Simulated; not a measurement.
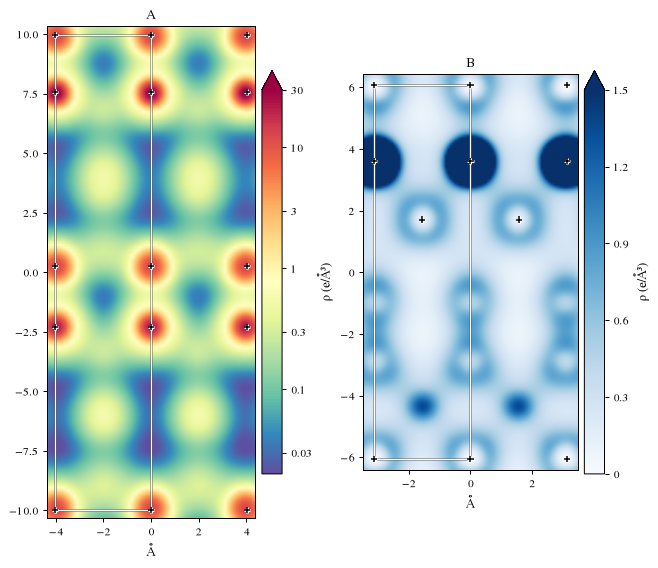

The valence charge density (pseudo) of 2 systems, each on a plane through atoms (crosses mark nuclei in the plane).

Level of theory: DFT LDA, scalar-relativistic, plane waves, PAW.

System 1: In$_{2}$SbAs, the (010) plane of the conventional cell. Space group R3m; a cell that goes back to a database of computed crystals (as listed there, or changed since), not necessarily the ambient phase; computed pressure about 25 GPa in this cell.

System 2: P$_{2}$W, the (011) plane of the conventional cell. Space group Cmc2₁.

```cif
data_structure
_symmetry_space_group_name_H-M 'P 1'
_symmetry_Int_Tables_number 1
_cell_length_a 3.1342
_cell_length_b 11.0819
_cell_length_c 4.9300
_cell_angle_alpha 90.000
_cell_angle_beta 90.000
_cell_angle_gamma 90.000
_cell_volume 171.23
loop_
_atom_site_label
_atom_site_type_symbol
_atom_site_fract_x
_atom_site_fract_y
_atom_site_fract_z
_atom_site_occupancy
P1 P 0.00000 0.42990 0.11747 1
P2 P 0.50000 0.92990 0.11747 1
P3 P 0.00000 0.57010 0.61747 1
P4 P 0.50000 0.07010 0.61747 1
P5 P 0.00000 0.29702 0.79947 1
P6 P 0.50000 0.79702 0.79947 1
P7 P 0.00000 0.70298 0.29947 1
P8 P 0.50000 0.20298 0.29947 1
W1 W 0.00000 0.09319 0.00006 1
W2 W 0.50000 0.59319 0.00006 1
W3 W 0.00000 0.90681 0.50006 1
W4 W 0.50000 0.40681 0.50006 1
```

### Which map belongs to which system?

Panel A is system 1, In$_{2}$SbAs: the plane holds In, Sb and As. In–As (2.40 Å): ρ at the midpoint is about 0.58 e/Å³. Panel B is system 2, P$_{2}$W: the plane holds P and W. P–W (2.46 Å): ρ is about 0.57 e/Å³ halfway.

Time and hardware: of two timed runs behind this (LDA cell relaxation; inputs of 4 to 6 atoms), the shorter needed 79 s of wall time and the longer 5.9 min, on 2 threads of Intel Xeon 6975P-C (Granite Rapids) or Intel Xeon Platinum 8259CL (Skylake/Cascade Lake). Launch command: `dft run input.yaml --threads 2 --pin off --max-ram 6144MiB --backend cpu --events-out ev --progress --plain --runs-dir out`. The hosts were shared with other jobs. The program was a development build.
